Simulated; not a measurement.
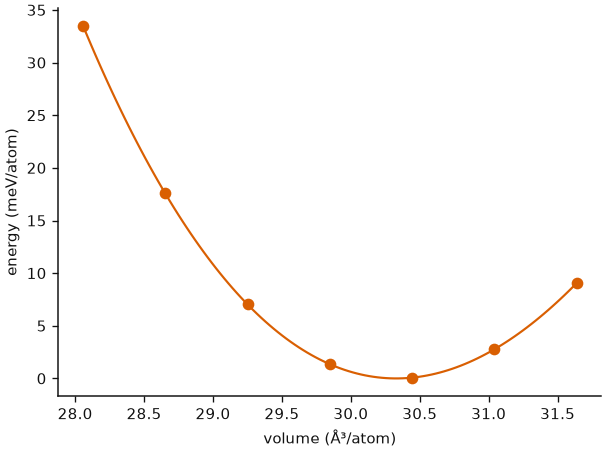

The figure shows the energy against volume.

Calculation: all-electron LAPW DFT, no spin polarisation; energies at scaled volumes of the given cell, shape and fractions fixed, counted from the fit's minimum, third-order Birch-Murnaghan fit. Level: PBE.

### For which of these solids was it computed?
A. BaTiO₃, R3m (No. 160)
B. LuBi, Fm-3m (No. 225)
C. PtSe₂, P-3m1 (No. 164)

B, LuBi: energy from 0.07 meV/atom to 33.53 meV/atom, V0 30.33 Å³/atom, B0 55.2 GPa. The others give: BaTiO₃, energy from 0.55 meV/atom to 58.93 meV/atom, V0 13.23 Å³/atom, B0 157 GPa; PtSe₂, energy from 0 meV/atom to 118 meV/atom, V0 21.46 Å³/atom, B0 111 GPa.

For BaTiO₃, limits of the calculation: the atomic fractions, and in a volume scan the shape, are frozen while scaling, which makes layered, chain and framework solids too stiff.

For LuBi, limits of the calculation: spin-orbit coupling left out, heavy elements.

For PtSe₂, limits of the calculation: the fit and the printed pressures may not fully agree, or the minimum may lie near the end of the range; spin-orbit coupling left out, heavy elements; the atomic fractions, and in a volume scan the shape, are frozen while scaling, which makes layered, chain and framework solids too stiff.

Cost: 3 timed runs behind this (PBE equation of state; inputs of 2 to 5 atoms) took 1.8 to 11 min of wall time each, on 1 to 4 threads of various AMD EPYC, Arm Neoverse and Intel Xeon processors. The hosts were shared with other jobs. The program was a development build.
